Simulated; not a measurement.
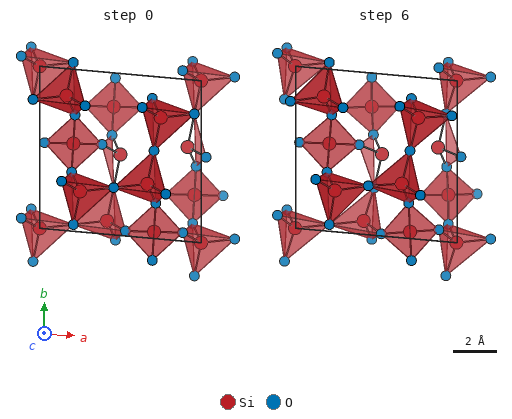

The structure of a defect cell of composition Si₁₂O₂₃ before (left) and after (right) a relaxation, at one scale.

Style: polyhedral. Shown: the cell of the calculation (origin shifted), along the c axis.

Case: O vacancy (site j), charge +0, atoms relaxed at the host's cell.

Method: DFT PBE, scalar-relativistic, plane waves, PAW. Set-up: plane-wave cutoff 420 eV; k-point mesh 2 × 2 × 2; occupations gaussian; smearing width 0.01 eV; mesh shifted by (0.5, 0.5, 0.5); no spin polarisation; atoms relaxed in a fixed cell; force threshold 0.025 eV/Å; at most 45 steps.

Question: Describe what moved and what it gained.

Answer: The largest moves, 0.27 Å, are those of Si atoms. Largest moves by element: Si 0.27 Å, O 0.26 Å. The cell doesn't change. Near-neighbour distances that change, for instance: Si–Si 3.159 → 2.636 Å, O–Si 1.623 → 1.660 Å, O–Si 1.623 → 1.639 Å. Bond angles that change, for instance: Si–O–Si 153.6° → 146.2°, Si–O–Si 153.6° → 159.7°, O–Si–O 110.9° → 104.9°. Over 4 accepted moves (6 points after the start) the energy falls by 0.682 eV per cell of the calculation. The largest force component goes from 2.1 to 0.021 eV/Å. The line search rejected the trial step at point 3 of the run, counted from 0. 1 step only repeated the SCF at the same geometry.

Limits of the set-up: the periodic images lie only 7.6 Å apart, so the values are limited by the cell's size.

Cost: the PBE relaxation behind this (35 atoms in its input) took 77 s of wall time on 4 threads of Arm Neoverse N1, with a peak memory of 0.91 GiB. The command was `dft run input.yaml --threads 4 --pin off --max-ram 10240MiB --backend cpu --events-out ev --progress --plain --runs-dir out`. The machine was shared, and the program was a development build.
